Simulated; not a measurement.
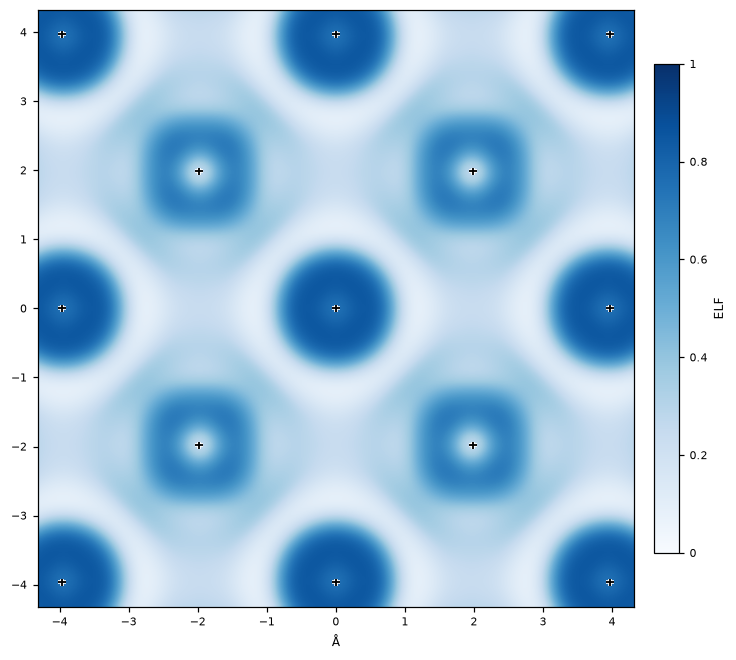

The electron localisation function on a plane through atoms (crosses mark nuclei in the plane).

Level of theory: DFT PBE, scalar-relativistic, plane waves, PAW.

Candidates:
A. HfBe2, a = 3.78 Å, b = 3.78 Å, c = 3.19 Å, α = 90.00°, β = 90.00°, γ = 120.00°. Space group P6/mmm; a structure from a database of computed crystals, not necessarily the ambient phase; started from the database_191 prototype, which need not be the ambient phase.
B. Ti8Al24N (slab), a = 7.87 Å, b = 8.02 Å, c = 25.07 Å, α = 90.00°, β = 90.00°, γ = 90.00°. Relaxed with some atoms held in place (force components of up to 0.3 eV/Å remain on those); computed without spin polarisation.
C. HfIr3, a = 3.97 Å, b = 3.97 Å, c = 3.97 Å, α = 90.00°, β = 90.00°, γ = 90.00°. Space group Pm-3m; started from the database_221 prototype, which need not be the ambient phase; computed without spin polarisation.

Which system is this?

Answer. Candidate C: HfIr3 on the (100) plane of the conventional cell, which holds Hf and Ir. Hf–Ir (2.81 Å): the ELF is about 0.30 at the midpoint: no shared electron pair shows on this line.

Wall-clock times: PBE cell relaxation (2 runs, 3 to 4 atoms), 14 to 16 s each on one thread; PBE relaxation (33 atoms), 3.9 min on 4 threads. They ran on Intel Xeon 6975P-C (Granite Rapids). The times give a sense of scale, and aren't a controlled comparison. The hosts were shared with other jobs. The program was a development build.
